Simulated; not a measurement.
System: Na2S.

Space group Fm-3m.

```
Na S
1.0
     6.54700    0.00000    0.00000
     0.00000    6.54700    0.00000
     0.00000    0.00000    6.54700
Na S
8 4
Cartesian
  1.6367 1.6367 1.6367
  4.9102 4.9102 1.6367
  4.9102 1.6367 4.9102
  1.6367 4.9102 4.9102
  4.9102 1.6367 1.6367
  1.6367 4.9102 1.6367
  1.6367 1.6367 4.9102
  4.9102 4.9102 4.9102
  0.0000 0.0000 0.0000
  3.2735 3.2735 0.0000
  3.2735 0.0000 3.2735
  0.0000 3.2735 3.2735
```

Level of theory: DFT PBE, scalar-relativistic, plane waves, PAW.

**Which states lie at the band edges, or at the Fermi level if it is a metal?**

It is gapped, with a Kohn–Sham gap of 2.5 eV on the k-point mesh.
- The top of the valence band: S 3p (over 95 %) by Löwdin projection on a minimal orbital set; in space S about 95 % and Na little.
- The bottom of the conduction band: Na 3s (65 %), S 3s (25 %) and S 3p (10 %) by Löwdin projection on a minimal orbital set; in space S about 75 % and Na about 25 %. The two measures disagree here: the projection uses a minimal set of atomic orbitals, while the spatial cells share out diffuse density by volume.

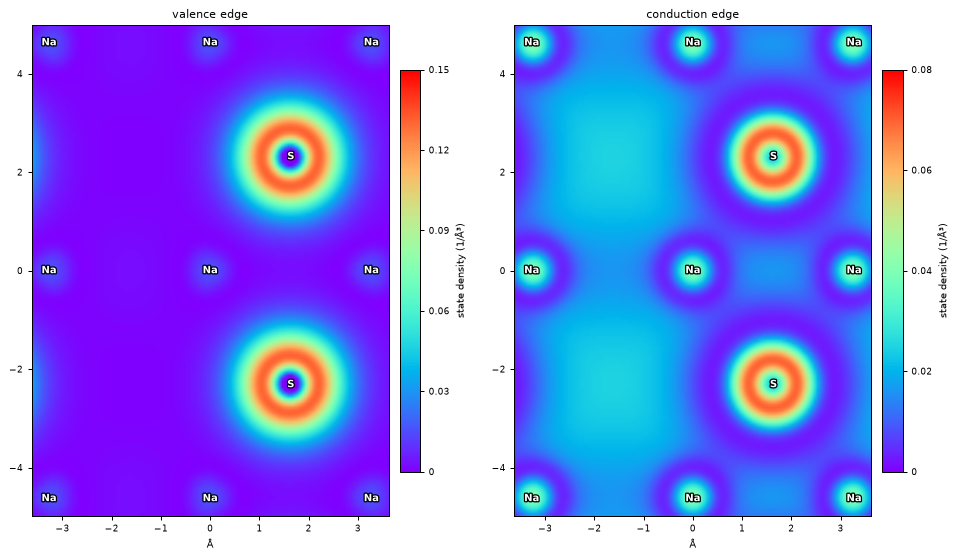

Computed densities of these states (windows −0.6 to 0.0 eV and +2.5 to +3.1 eV about the valence-band maximum) on the (011) plane of the conventional cell.

In a PAW calculation such maps are meaningful between the atoms, not at the nuclei.

Time and hardware: of two timed runs behind this (inputs of 3 atoms), the shorter took 2.4 s of wall time and the longer 18 s, on one thread of Arm Neoverse V1. Launch command: `dft run input.yaml --threads 1 --pin off --max-ram 2560MiB --backend cpu --events-out ev --progress --plain --runs-dir out`. The hosts were shared with other jobs. The program was a development build.
